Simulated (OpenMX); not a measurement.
# Energy of As along an even scaling of the cell

System: As (R-3m, 2 atoms in the cell).
Method: Kohn-Sham DFT of a periodic cell, LDA, OpenMX 2013 LDA set, no spin polarisation (OpenMX 3.8.5).

The 7 runs differ only in the geometry, by an even scaling of the cell at fixed fractional positions. The structure derives from an entry of the Crystallography Open Database.

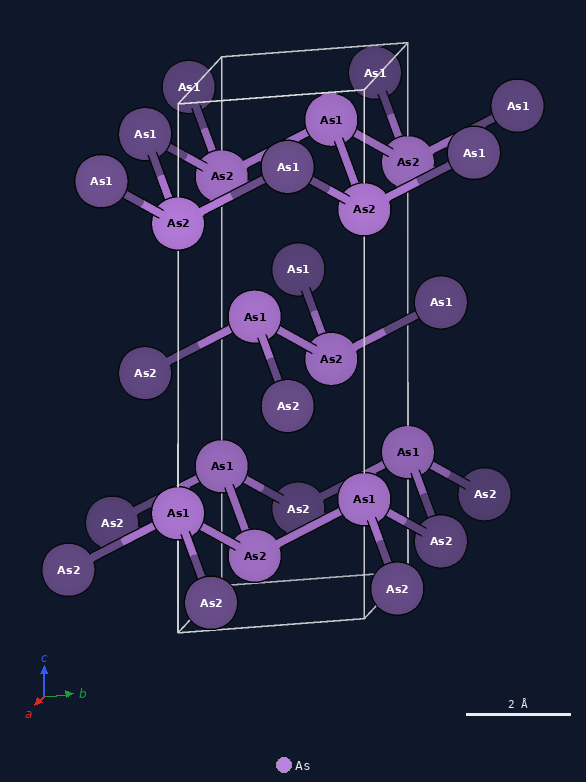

Figure 1. The structure of run 4 (ball-and-stick view of the cell 3 times as large as that of the calculation, set on its symmetry axes, seen slightly off an axis; neighbours outside the cell are drawn fainter; atoms are numbered from 1 in the order of the input).

## Input of run 4
```
System.CurrrentDirectory             ./
System.Name                          As
DATA.PATH                            ./DFT_DATA13
level.of.stdout                      1
level.of.fileout                     0
Species.Number                       1
<Definition.of.Atomic.Species
  As  As7.0-s3p2d2           As_CA13
Definition.of.Atomic.Species>

Atoms.Number                         2
Atoms.SpeciesAndCoordinates.Unit     FRAC
<Atoms.SpeciesAndCoordinates
    1  As    0.2260000000    0.2260000000    0.2260000000   7.500  7.500
    2  As    0.7740000000    0.7740000000    0.7740000000   7.500  7.500
Atoms.SpeciesAndCoordinates>

Atoms.UnitVectors.Unit               Ang
<Atoms.UnitVectors
     1.8807968987    1.0858785957    3.5140619945
    -1.8807968987    1.0858785957    3.5140619945
     0.0000000000   -2.1717571915    3.5140619945
Atoms.UnitVectors>

scf.XcType                           LDA
scf.SpinPolarization                 off
scf.ElectronicTemperature            580.226
scf.energycutoff                     500.0
scf.maxIter                          100
scf.EigenvalueSolver                 band
scf.Kgrid                            9 9 9
scf.Mixing.Type                      rmm-diisk
scf.Init.Mixing.Weight               0.05
scf.Min.Mixing.Weight                0.001
scf.Max.Mixing.Weight                0.3
scf.Mixing.History                   25
scf.Mixing.StartPulay                8
scf.criterion                        1.0e-8
scf.stress.tensor                    on
MD.Type                              nomd
Band.dispersion                      on
Band.Nkpath                          9
<Band.kpath
   17   0.000000  0.000000  0.000000    0.500000  0.000000  0.000000  G L
   13   0.500000  0.000000  0.000000    0.500000  0.230325 -0.230325  L B1
   15   0.769675  0.500000  0.230325    0.500000  0.500000  0.500000  B Z
   15   0.500000  0.500000  0.500000    0.000000  0.000000  0.000000  Z G
   21   0.000000  0.000000  0.000000    0.365162  0.000000 -0.365162  G X
    8   0.634838  0.365162  0.000000    0.500000  0.500000  0.000000  Q F
    6   0.500000  0.500000  0.000000    0.634838  0.634838  0.230325  F P1
   13   0.634838  0.634838  0.230325    0.500000  0.500000  0.500000  P1 Z
   11   0.500000  0.000000  0.000000    0.769675  0.365162  0.365162  L P
Band.kpath>
```

Command:
```bash
openmx As.dat -nt 1 > As.std
```

Run 3 has the same physical settings and fractional positions; its lattice vectors (Å) are:
```
   1.868174    1.078591    3.490477
  -1.868174    1.078591    3.490477
   0.000000   -2.157181    3.490477
```

## Results, with one run withheld

```tsv
run	volume per atom (Å³)	free energy per atom, from the lowest run given (meV)
1	20.239	34.58
2	20.669	18.43
3	21.100	?
4	21.530	1.77
5	21.961	0.00
6	22.392	2.30
7	22.822	8.16
```

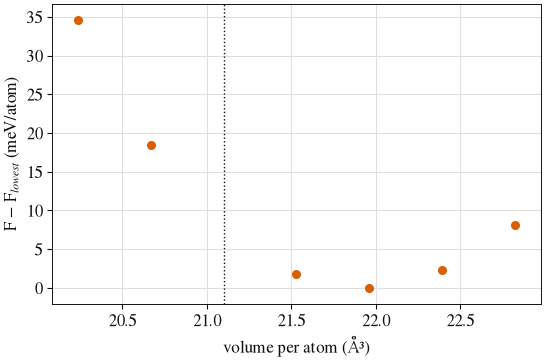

Figure 2. Free energy per atom of the runs given; the dotted line marks run 3.

Estimate the energy of run 3 from the others.

A cubic polynomial in V^(−2/3) (the Birch–Murnaghan form), fitted to the 6 runs given, misses them by at most 0.08 meV per atom. With x = V^(−2/3) − 0.12905 Å⁻², it reads F = 1.3595 + 1946.4 x + 7.094e+05 x² + 2.9615e+05 x³ (meV per atom). At run 3 it gives 7.68 meV per atom, and the run itself gives 7.70. The fit has its minimum at 21.920 Å³ per atom, where V d²F/dV² gives 75 GPa. Cell shape and fractional positions are held, so this is the stiffness under even scaling; the relaxed bulk modulus wasn't computed.

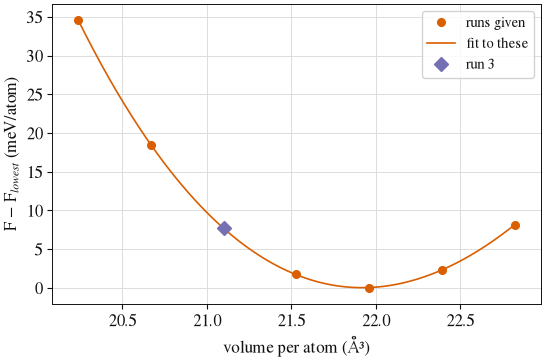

Figure 3. The fit and the withheld run.

## Some lines of the output (run 3)
```
[...]
  Cell_Volume =    284.777993028230 (Bohr^3)
        Total energy (Hartree) at MD = 1
   kloop=0
   kloop=1
   kloop=364
```

Notes: Points of doubt noted for this run: few d functions beyond semicore. With a small basis of atomic orbitals these values can differ much from converged plane-wave results.

Wall-clock times with 2 atoms in the input: LDA single point (6 runs), 55 to 65 s each; LDA band structure, 66 s. They ran on one thread of Arm Neoverse V2. This isn't a like-for-like benchmark. The hosts were shared with other jobs.
